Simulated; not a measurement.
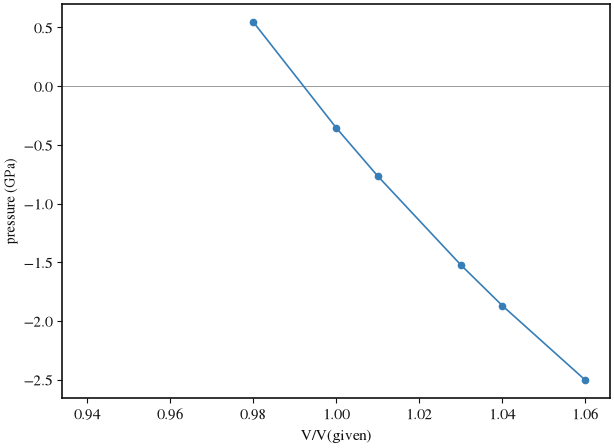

Plotted: pressure against V/V(given) for Sn, space group Fd-3m (No. 227).

The given structure:
```xyz
2
Lattice="0.0000 3.2456 3.2456 3.2456 0.0000 3.2456 3.2456 3.2456 0.0000" Properties=species:S:1:pos:R:3 pbc="T T T"
Sn    3.2456    3.2456    3.2456
Sn    4.8684    4.8684    4.8684
```

Method: periodic Kohn-Sham DFT of a crystal at fixed atoms, scaled to the stated factor times the given cell; pressure positive in compression. Level: LDA.

```
       setting            value
        method  frozen-core PAW
    relativity           scalar
        k mesh            9×9×9
   occupations      Fermi–Dirac
smearing width          0.03 eV
   wave cutoff           420 eV
       PAW set           soft_2
```

V(given) is 34.19 Å³/atom.

The points at V/V(given) 0.9400, 0.9405 and 0.9700 are left out of the plot. What values does the calculation give there?

```
V/V(given)  pressure (GPa)
    0.9400           2.734
    0.9405           2.704
    0.9700           1.043
```

Note: PAW files made with PBE.

Timing: 9 timed runs behind this (inputs of 2 atoms) needed 1.7 to 18 s of wall time each (median 2.8 s), on one thread of Arm Neoverse V2 or Intel Xeon 6975P-C (Granite Rapids). The hosts were shared, and the program was a development build.
